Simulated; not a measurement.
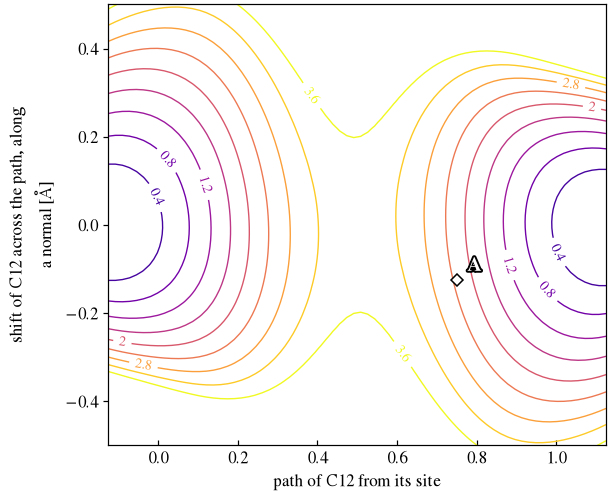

C (P6_3/mmc phase) with one C vacancy (15 atoms in the cell). 
- An atom moved over a plane that holds its own site and a neighbouring vacancy (x along [−1 −1 0], y along [−1 −1 −2], z along [1 −1 0] of the conventional cell).
- The first coordinate is: path of C12 from its site (0) to the vacancy (1), 1.534 Å; the second: shift of C12 across the path, along a normal.
- Nothing is relaxed (all other atoms held at the sites of the perfect crystal).
- Grid: 11 × 9 points; 50 points were computed and 49 follow by symmetry.
- Points are written as (first, second).
- All energies are given in eV per cell relative to the lowest grid point.
- Theory: DFT PBEsol, scalar-relativistic, plane waves, PAW. Settings: cutoff 420 eV, k-mesh 6×6×6, gaussian smearing 0.05 eV, no spin polarisation.

Drawn: contour lines labelled in eV (none above 3.6), the point A. Between grid points the surface is interpolated.

> Which way does the force act at A, and how strong is it?

A, at (0.750, −0.125 Å), is not a stationary point. The computed force is 8 eV for each unit of the axis towards larger values of the first coordinate and 2 eV for each Å towards larger values of the second coordinate.

PAW datasets: the set soft_1.

Run time: the run behind this (15 atoms in its input) took 11 min (wall time) on 4 threads of Arm Neoverse V2. The command was `dft run input.yaml --threads 4 --pin off --max-ram 8192MiB --backend cpu --events-out ev --progress --plain --runs-dir out`. The host was shared with other jobs. The program was a development build.
